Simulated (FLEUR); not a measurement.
# HfO2 (P2_12_12) in FLEUR: band structure with r2SCAN

Aim: the band structure of HfO2 with r2SCAN.

Everything below comes from runs of FLEUR MaX-R8.1 (later development tree). Logs are shortened: lines on timing, memory, paths and dates and some standing lists are left out, and cuts for length are marked.

### 1 The structure

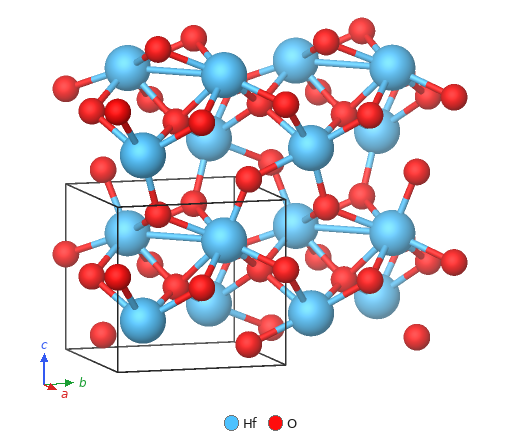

The structure, seen slightly off an axis (hafnium blue, oxygen red).

The cell comes from a database or a generator and needn't be the stable form of this composition.

### 2 Band structure, r2SCAN

The input, inp.xml:

```xml
<?xml version="1.0" encoding="UTF-8" standalone="no"?>
<fleurInput fleurInputVersion="0.39">
   <comment>
      HfO2                                                                                                
   </comment>
   <calculationSetup>
      <cutoffs Kmax="5.41" Gmax="16.8" GmaxXC="16.8" numbands="0"/>
      <scfLoop itmax="80" minDistance="0.0001" maxIterBroyd="30" imix="Anderson" alpha="0.05" precondParam="0.0" spinf="2.0" sdNocoIR="T"/>
      <coreElectrons ctail="F" frcor="F" kcrel="0" coretail_lmax="0"/>
      <xcFunctional name="LibXC" relativisticCorrections="F">
         <LibXCName exchange="mgga_x_r2scan" correlation="mgga_c_r2scan"/>
         <AuxGGA exchange="117" correlation="130"/>
      </xcFunctional>
      <magnetism jspins="1"/>
      <soc l_soc="F" theta="0.0" phi="0.0" spav="F"/>
      <expertModes spex="0" secvar="F"/>
      <geometryOptimization l_f="F" forcealpha="1.0" forcemix="BFGS" epsdisp="0.00001" epsforce="0.00001"/>
      <ldaU l_linMix="F" mixParam="0.05" spinf="1.0"/>
   </calculationSetup>
   <cell>
      <bzIntegration valenceElectrons="152.0" mode="hist" fermiSmearingEnergy="0.00183747">
         <kPointListSelection listName="default-1"/>
         <!-- k-points included here -->
[... 53 lines left out ...]
         <relPos label="                   6">-.3131846800 .3363512200 -.1045346200</relPos>
         <relPos label="                   7">-.1868153200 -.1636487800 .1045346200</relPos>
         <relPos label="                   8">.3131846800 -.3363512200 -.1045346200</relPos>
         <force calculate="T" relaxXYZ="TTT"/>
      </atomGroup>
      <atomGroup species="Oxygen (O)">
         <relPos label="                   9">.0000000000 1.000/2.000 .4890544500</relPos>
         <relPos label="                  10">1.000/2.000 .0000000000 -.4890544500</relPos>
         <force calculate="T" relaxXYZ="TTT"/>
      </atomGroup>
      <atomGroup species="Oxygen (O)">
         <relPos label="                  11">.0000000000 .0000000000 -.4243750100</relPos>
         <relPos label="                  12">1.000/2.000 1.000/2.000 .4243750100</relPos>
         <force calculate="T" relaxXYZ="TTT"/>
      </atomGroup>
   </atomGroups>
   <output dos="F" band="F" slice="F">
      <checks vchk="F" cdinf="F"/>
      <bandDOS minEnergy="-.5*Htr" maxEnergy="0.5*Htr" sigma="0.015" storeEVData="T"/>
      <vacuumDOS vacdos="F" integ="F" star="F" nstars="0" locx1="0.0" locy1="0.0" locx2="0.0" locy2="0.0" nstm="0" tworkf="0.0"/>
      <unfoldingBand unfoldBand="F" supercellX="1" supercellY="1" supercellZ="1"/>
      <plotting iplot="0" polar="F">
         <plot TwoD="T" vec1="  1.0  0.0  0.0" vec2="  0.0  1.0  0.0" vec3="  0.0  0.0  1.0" zero="  0.0  0.0  0.0" file="plot"/>
      </plotting>
      <chargeDensitySlicing numkpt="0" minEigenval="0.0" maxEigenval="0.0" nnne="0" pallst="F"/>
      <specialOutput eonly="F"/>
      <moessbauerParams electricFieldGradient="T" isomerShift="T" coreHyperfine="T" valenceHyperfine="T"/>
      <magneticCircularDichroism mcd="F" energyLo="-10.0" energyUp="0.0"/>
   </output>
  <!-- We include the file relax.xml here to enable relaxations (see documentation) -->
  <xi:include xmlns:xi="http://www.w3.org/2001/XInclude" href="relax.xml"> <xi:fallback/> </xi:include>
</fleurInput>
```

The input, crystal.txt:

```
HfO2
&input cartesian=F /
5.0803194000  0.0000000000  0.0000000000
0.0000000000  5.1648674500  0.0000000000
0.0000000000  0.0000000000  4.8908836500
1.8897261246
1.0 1.0 1.0

12
72 0.2225908200  0.7817995800  0.2720679400
72 0.7225908200  0.7182004200  0.7279320600
72 0.7774091800  0.2182004200  0.2720679400
72 0.2774091800  0.2817995800  0.7279320600
8 0.1868153200  0.1636487800  0.1045346200
8 0.6868153200  0.3363512200  0.8954653800
8 0.8131846800  0.8363512200  0.1045346200
8 0.3131846800  0.6636487800  0.8954653800
8 0.0000000000  0.5000000000  0.4890544500
8 0.5000000000  0.0000000000  0.5109455500
8 0.0000000000  0.0000000000  0.5756249900
8 0.5000000000  0.5000000000  0.4243750100

&kpt div1=5 div2=5 div3=6 gamma=T /
```

The input, inp.xml (bands):

```
<?xml version="1.0" encoding="UTF-8" standalone="no"?>
<fleurInput fleurInputVersion="0.39">
   <comment>
      HfO2                                                                                                
   </comment>
   <calculationSetup>
      <cutoffs Kmax="5.41" Gmax="16.8" GmaxXC="16.8" numbands="0"/>
      <scfLoop itmax="80" minDistance="0.0001" maxIterBroyd="30" imix="Anderson" alpha="0.05" precondParam="0.0" spinf="2.0" sdNocoIR="T"/>
      <coreElectrons ctail="F" frcor="F" kcrel="0" coretail_lmax="0"/>
      <xcFunctional name="LibXC" relativisticCorrections="F">
         <LibXCName exchange="mgga_x_r2scan" correlation="mgga_c_r2scan"/>
         <AuxGGA exchange="117" correlation="130"/>
      </xcFunctional>
      <magnetism jspins="1"/>
      <soc l_soc="F" theta="0.0" phi="0.0" spav="F"/>
      <expertModes spex="0" secvar="F"/>
      <geometryOptimization l_f="F" forcealpha="1.0" forcemix="BFGS" epsdisp="0.00001" epsforce="0.00001"/>
      <ldaU l_linMix="F" mixParam="0.05" spinf="1.0"/>
   </calculationSetup>
   <cell>
      <bzIntegration valenceElectrons="152.0" mode="hist" fermiSmearingEnergy="0.00183747">
         <kPointListSelection listName="path-1"/>
         <!-- k-points included here -->
         <xi:include xmlns:xi="http://www.w3.org/2001/XInclude" href="kpts.xml"> </xi:include>
[... 53 lines left out ...]
         <relPos label="                   7">-.1868153200 -.1636487800 .1045346200</relPos>
         <relPos label="                   8">.3131846800 -.3363512200 -.1045346200</relPos>
         <force calculate="T" relaxXYZ="TTT"/>
      </atomGroup>
      <atomGroup species="Oxygen (O)">
         <relPos label="                   9">.0000000000 1.000/2.000 .4890544500</relPos>
         <relPos label="                  10">1.000/2.000 .0000000000 -.4890544500</relPos>
         <force calculate="T" relaxXYZ="TTT"/>
      </atomGroup>
      <atomGroup species="Oxygen (O)">
         <relPos label="                  11">.0000000000 .0000000000 -.4243750100</relPos>
         <relPos label="                  12">1.000/2.000 1.000/2.000 .4243750100</relPos>
         <force calculate="T" relaxXYZ="TTT"/>
      </atomGroup>
   </atomGroups>
   <output dos="F" band="T" slice="F">
      <checks vchk="F" cdinf="F"/>
      <bandDOS minEnergy="-.5*Htr" maxEnergy="0.5*Htr" sigma="0.015" storeEVData="T"/>
      <vacuumDOS vacdos="F" integ="F" star="F" nstars="0" locx1="0.0" locy1="0.0" locx2="0.0" locy2="0.0" nstm="0" tworkf="0.0"/>
      <unfoldingBand unfoldBand="F" supercellX="1" supercellY="1" supercellZ="1"/>
      <plotting iplot="0" polar="F">
         <plot TwoD="T" vec1="  1.0  0.0  0.0" vec2="  0.0  1.0  0.0" vec3="  0.0  0.0  1.0" zero="  0.0  0.0  0.0" file="plot"/>
      </plotting>
      <chargeDensitySlicing numkpt="0" minEigenval="0.0" maxEigenval="0.0" nnne="0" pallst="F"/>
      <specialOutput eonly="F"/>
      <moessbauerParams electricFieldGradient="T" isomerShift="T" coreHyperfine="T" valenceHyperfine="T"/>
      <magneticCircularDichroism mcd="F" energyLo="-10.0" energyUp="0.0"/>
   </output>
  <!-- We include the file relax.xml here to enable relaxations (see documentation) -->
  <xi:include xmlns:xi="http://www.w3.org/2001/XInclude" href="relax.xml"> <xi:fallback/> </xi:include>
</fleurInput>
```

Potentials or basis: all-electron, FLAPW.

Started as:

```sh
> inpgen -f crystal.txt -profile fastHighL
> # inp.xml edited to the form shown
> mpirun -n 4 fleur_MPI -pe_per_kpt 1
> mpirun -n 4 fleur_MPI -pe_per_kpt 1   # second run, on inp.xml (bands)
```

The program printed:

```text
Welcome to FLEUR        (www.flapw.de)
      MaX-Release 8.1          (www.max-centre.eu)

 func_ids         498         497         498         497
 func_ids         498         497         498         497
 MetaGGA potential functional detected - V_tau will be computed
 Auxiliary Potential for radial basis: exchange=         117  correlation=         130
 func_ids         498         497         498         497
 MetaGGA potential functional detected - V_tau will be computed
 Auxiliary Potential for radial basis: exchange=         117  correlation=         130
 func_ids         498         497         498         497
 MetaGGA potential functional detected - V_tau will be computed
 Auxiliary Potential for radial basis: exchange=         117  correlation=         130
The functional 'Re-regularized SCAN exchange by Furness et al' is an exchange functional, it belongs to the 'MGGA' family and is defined in the reference(s):
[1] J. W. Furness, A. D. Kaplan, J. Ning, J. P. Perdew, and J. Sun.,  J. Phys. Chem. Lett. 11, 8208-8215 (2020)
 MetaGGA potential functional detected - V_tau will be computed
 Auxiliary Potential for radial basis: exchange=         117  correlation=         130
The functional 'Re-regularized SCAN exchange by Furness et al' is an exchange functional, it belongs to the 'MGGA' family and is defined in the reference(s):
[1] J. W. Furness, A. D. Kaplan, J. Ning, J. P. Perdew, and J. Sun.,  J. Phys. Chem. Lett. 11, 8208-8215 (2020)
[... 10 lines left out ...]
[2] J. W. Furness, A. D. Kaplan, J. Ning, J. P. Perdew, and J. Sun.,  J. Phys. Chem. Lett. 11, 9248-9248 (2020)
 Using same functional for VXC and EXC
The functional 'Re-regularized SCAN exchange by Furness et al' is an exchange functional, it belongs to the 'MGGA' family and is defined in the reference(s):
[1] J. W. Furness, A. D. Kaplan, J. Ning, J. P. Perdew, and J. Sun.,  J. Phys. Chem. Lett. 11, 8208-8215 (2020)
[2] J. W. Furness, A. D. Kaplan, J. Ning, J. P. Perdew, and J. Sun.,  J. Phys. Chem. Lett. 11, 9248-9248 (2020)
The functional 'Re-regularized SCAN correlation by Furness et al' is a correlation functional, it belongs to the 'MGGA' family and is defined in the reference(s):
[1] J. W. Furness, A. D. Kaplan, J. Ning, J. P. Perdew, and J. Sun.,  J. Phys. Chem. Lett. 11, 8208-8215 (2020)
[2] J. W. Furness, A. D. Kaplan, J. Ning, J. P. Perdew, and J. Sun.,  J. Phys. Chem. Lett. 11, 9248-9248 (2020)
 Using same functional for VXC and EXC
[2] J. W. Furness, A. D. Kaplan, J. Ning, J. P. Perdew, and J. Sun.,  J. Phys. Chem. Lett. 11, 9248-9248 (2020)
The functional 'Re-regularized SCAN correlation by Furness et al' is a correlation functional, it belongs to the 'MGGA' family and is defined in the reference(s):
[1] J. W. Furness, A. D. Kaplan, J. Ning, J. P. Perdew, and J. Sun.,  J. Phys. Chem. Lett. 11, 8208-8215 (2020)
[2] J. W. Furness, A. D. Kaplan, J. Ning, J. P. Perdew, and J. Sun.,  J. Phys. Chem. Lett. 11, 9248-9248 (2020)
 Using same functional for VXC and EXC

 ========== k-point set info ==========
 Selected k-point list: default-1
 k-point list type: mesh
 5 x 5 x 6
[... 18 lines left out ...]
[1] B. Hammer, L. B. Hansen, and J. K. Nørskov.,  Phys. Rev. B 59, 7413 (1999)
The functional 'Perdew, Burke & Ernzerhof' is a correlation functional, it belongs to the 'GGA' family and is defined in the reference(s):
The functional 'Hammer, Hansen, and Norskov' is an exchange functional, it belongs to the 'GGA' family and is defined in the reference(s):
[1] B. Hammer, L. B. Hansen, and J. K. Nørskov.,  Phys. Rev. B 59, 7413 (1999)
The functional 'Perdew, Burke & Ernzerhof' is a correlation functional, it belongs to the 'GGA' family and is defined in the reference(s):
[1] J. P. Perdew, K. Burke, and M. Ernzerhof.,  Phys. Rev. Lett. 77, 3865 (1996)
[2] J. P. Perdew, K. Burke, and M. Ernzerhof.,  Phys. Rev. Lett. 78, 1396 (1997)
 Using same functional for VXC and EXC
 Using auxiliary GGA potential for the first iteration of MetaGGA calculation.
The functional 'Hammer, Hansen, and Norskov' is an exchange functional, it belongs to the 'GGA' family and is defined in the reference(s):
[1] B. Hammer, L. B. Hansen, and J. K. Nørskov.,  Phys. Rev. B 59, 7413 (1999)
The functional 'Perdew, Burke & Ernzerhof' is a correlation functional, it belongs to the 'GGA' family and is defined in the reference(s):
[1] J. P. Perdew, K. Burke, and M. Ernzerhof.,  Phys. Rev. Lett. 77, 3865 (1996)
[2] J. P. Perdew, K. Burke, and M. Ernzerhof.,  Phys. Rev. Lett. 78, 1396 (1997)
 Using same functional for VXC and EXC
 Using auxiliary GGA potential for the first iteration of MetaGGA calculation.
The functional 'Hammer, Hansen, and Norskov' is an exchange functional, it belongs to the 'GGA' family and is defined in the reference(s):
[1] B. Hammer, L. B. Hansen, and J. K. Nørskov.,  Phys. Rev. B 59, 7413 (1999)
The functional 'Perdew, Burke & Ernzerhof' is a correlation functional, it belongs to the 'GGA' family and is defined in the reference(s):
[1] J. P. Perdew, K. Burke, and M. Ernzerhof.,  Phys. Rev. Lett. 77, 3865 (1996)
[2] J. P. Perdew, K. Burke, and M. Ernzerhof.,  Phys. Rev. Lett. 78, 1396 (1997)
 Using same functional for VXC and EXC
 Using auxiliary GGA potential for the first iteration of MetaGGA calculation.
[1] J. P. Perdew, K. Burke, and M. Ernzerhof.,  Phys. Rev. Lett. 77, 3865 (1996)
[2] J. P. Perdew, K. Burke, and M. Ernzerhof.,  Phys. Rev. Lett. 78, 1396 (1997)
 Using same functional for VXC and EXC
 Using auxiliary GGA potential for the first iteration of MetaGGA calculation.
 Reset of history
 Reset of history
 Iteration:     1   Distance:      50.65631892 me/bohr^3
The functional 'Hammer, Hansen, and Norskov' is an exchange functional, it belongs to the 'GGA' family and is defined in the reference(s):
[1] B. Hammer, L. B. Hansen, and J. K. Nørskov.,  Phys. Rev. B 59, 7413 (1999)
The functional 'Perdew, Burke & Ernzerhof' is a correlation functional, it belongs to the 'GGA' family and is defined in the reference(s):
[1] J. P. Perdew, K. Burke, and M. Ernzerhof.,  Phys. Rev. Lett. 77, 3865 (1996)
[2] J. P. Perdew, K. Burke, and M. Ernzerhof.,  Phys. Rev. Lett. 78, 1396 (1997)
 Using same functional for VXC and EXC
The functional 'Hammer, Hansen, and Norskov' is an exchange functional, it belongs to the 'GGA' family and is defined in the reference(s):
[1] B. Hammer, L. B. Hansen, and J. K. Nørskov.,  Phys. Rev. B 59, 7413 (1999)
The functional 'Perdew, Burke & Ernzerhof' is a correlation functional, it belongs to the 'GGA' family and is defined in the reference(s):
[1] J. P. Perdew, K. Burke, and M. Ernzerhof.,  Phys. Rev. Lett. 77, 3865 (1996)
[2] J. P. Perdew, K. Burke, and M. Ernzerhof.,  Phys. Rev. Lett. 78, 1396 (1997)
 Using same functional for VXC and EXC
The functional 'Hammer, Hansen, and Norskov' is an exchange functional, it belongs to the 'GGA' family and is defined in the reference(s):
[1] B. Hammer, L. B. Hansen, and J. K. Nørskov.,  Phys. Rev. B 59, 7413 (1999)
The functional 'Perdew, Burke & Ernzerhof' is a correlation functional, it belongs to the 'GGA' family and is defined in the reference(s):
[1] J. P. Perdew, K. Burke, and M. Ernzerhof.,  Phys. Rev. Lett. 77, 3865 (1996)
[... 470 lines left out ...]
 Using same functional for VXC and EXC
The functional 'Hammer, Hansen, and Norskov' is an exchange functional, it belongs to the 'GGA' family and is defined in the reference(s):
[1] B. Hammer, L. B. Hansen, and J. K. Nørskov.,  Phys. Rev. B 59, 7413 (1999)
The functional 'Perdew, Burke & Ernzerhof' is a correlation functional, it belongs to the 'GGA' family and is defined in the reference(s):
[1] J. P. Perdew, K. Burke, and M. Ernzerhof.,  Phys. Rev. Lett. 77, 3865 (1996)
[2] J. P. Perdew, K. Burke, and M. Ernzerhof.,  Phys. Rev. Lett. 78, 1396 (1997)
 Using same functional for VXC and EXC
The functional 'Hammer, Hansen, and Norskov' is an exchange functional, it belongs to the 'GGA' family and is defined in the reference(s):
[1] B. Hammer, L. B. Hansen, and J. K. Nørskov.,  Phys. Rev. B 59, 7413 (1999)
The functional 'Perdew, Burke & Ernzerhof' is a correlation functional, it belongs to the 'GGA' family and is defined in the reference(s):
[1] J. P. Perdew, K. Burke, and M. Ernzerhof.,  Phys. Rev. Lett. 77, 3865 (1996)
[2] J. P. Perdew, K. Burke, and M. Ernzerhof.,  Phys. Rev. Lett. 78, 1396 (1997)
 Using same functional for VXC and EXC
 Iteration:    21   Distance:       0.00005664 me/bohr^3

 ********************************************************************
 Run finished successfully
 Stop message:
   all done
 ********************************************************************
```

Run time: 1.5 h. Hardware: 4 MPI ranks of Intel Xeon at 2.50GHz (Skylake/Cascade Lake), shared host.

Results:

```
Free energy                                           : -1659621.7056 eV
Band gap on the k mesh                                : 4.37 eV, direct
Band gap along the path                               : 4.37 eV, direct
Valence electrons inside the program's atomic spheres : Hf 22.69; O 4.30, 4.33, 4.32 (radii Hf 2.16, O 1.33 bohr)
```

Levels at the corners of the path, in eV from the valence-band top:
```
point  band 72  band 73  band 74  band 75  band 76  band 77  band 78  band 79  band 80  band 81
    Γ    -1.16    -1.03    -0.23    -0.14    -0.13     4.65     5.20     5.63     6.06     6.16
    X    -0.94    -0.80    -0.66    -0.04     0.00     4.37     5.45     6.06     6.16     6.16
    S    -1.42    -0.83    -0.83    -0.22    -0.22     5.31     5.31     5.66     5.66     6.32
    Y    -1.10    -0.57    -0.57    -0.24    -0.24     5.18     5.18     6.14     6.14     6.36
    Γ    -1.16    -1.03    -0.23    -0.14    -0.13     4.65     5.20     5.63     6.06     6.16
    Z    -0.96    -0.61    -0.61    -0.21    -0.21     5.15     5.15     6.00     6.00     6.28
    U    -1.27    -0.77    -0.77    -0.20    -0.20     5.26     5.26     5.78     5.78     6.36
    R    -1.56    -1.47    -1.47    -0.26    -0.26     5.61     5.61     5.83     5.83     5.96
    T    -1.39    -0.88    -0.88    -0.39    -0.39     5.55     5.55     6.24     6.24     6.28
    Z    -0.96    -0.61    -0.61    -0.21    -0.21     5.15     5.15     6.00     6.00     6.28
    Y    -1.10    -0.57    -0.57    -0.24    -0.24     5.18     5.18     6.14     6.14     6.36
    T    -1.39    -0.88    -0.88    -0.39    -0.39     5.55     5.55     6.24     6.24     6.28
    U    -1.27    -0.77    -0.77    -0.20    -0.20     5.26     5.26     5.78     5.78     6.36
    X    -0.94    -0.80    -0.66    -0.04     0.00     4.37     5.45     6.06     6.16     6.16
    S    -1.42    -0.83    -0.83    -0.22    -0.22     5.31     5.31     5.66     5.66     6.32
    R    -1.56    -1.47    -1.47    -0.26    -0.26     5.61     5.61     5.83     5.83     5.96
```

Core levels (eV from the Fermi level):
```
atom                                                                                                                                                                                                          levels
1 Hf  1s1/2 -65196.9, 2s1/2 -11136.9, 2p1/2 -10634.4, 2p3/2 -9442.5, 3s1/2 -2532.0, 3p1/2 -2309.7, 3p3/2 -2054.2, 4s1/2 -504.5, 3d3/2 -1678.7, 3d5/2 -1623.0, 4p1/2 -413.5, 4p3/2 -355.1, 4d3/2 -205.6, 4d5/2 -194.9
2 Hf  1s1/2 -65196.9, 2s1/2 -11136.9, 2p1/2 -10634.4, 2p3/2 -9442.5, 3s1/2 -2532.0, 3p1/2 -2309.7, 3p3/2 -2054.2, 4s1/2 -504.5, 3d3/2 -1678.7, 3d5/2 -1623.0, 4p1/2 -413.5, 4p3/2 -355.1, 4d3/2 -205.6, 4d5/2 -194.9
3 Hf  1s1/2 -65196.9, 2s1/2 -11136.9, 2p1/2 -10634.4, 2p3/2 -9442.5, 3s1/2 -2532.0, 3p1/2 -2309.7, 3p3/2 -2054.2, 4s1/2 -504.5, 3d3/2 -1678.7, 3d5/2 -1623.0, 4p1/2 -413.5, 4p3/2 -355.1, 4d3/2 -205.6, 4d5/2 -194.9
4 Hf  1s1/2 -65196.9, 2s1/2 -11136.9, 2p1/2 -10634.4, 2p3/2 -9442.5, 3s1/2 -2532.0, 3p1/2 -2309.7, 3p3/2 -2054.2, 4s1/2 -504.5, 3d3/2 -1678.7, 3d5/2 -1623.0, 4p1/2 -413.5, 4p3/2 -355.1, 4d3/2 -205.6, 4d5/2 -194.9
 5 O                                                                                                                                                                                                    1s1/2 -503.5
 6 O                                                                                                                                                                                                    1s1/2 -503.5
```

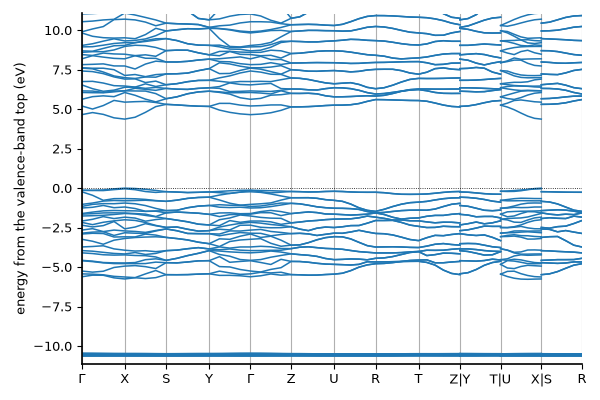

Bands along the path. Deeper bands lie below the picture.

Caveat: the meta-GGA is that of a development version, with a GGA for the radial functions and cores and without core tails; spin-orbit coupling is left out, which moves the levels of the heavy elements.
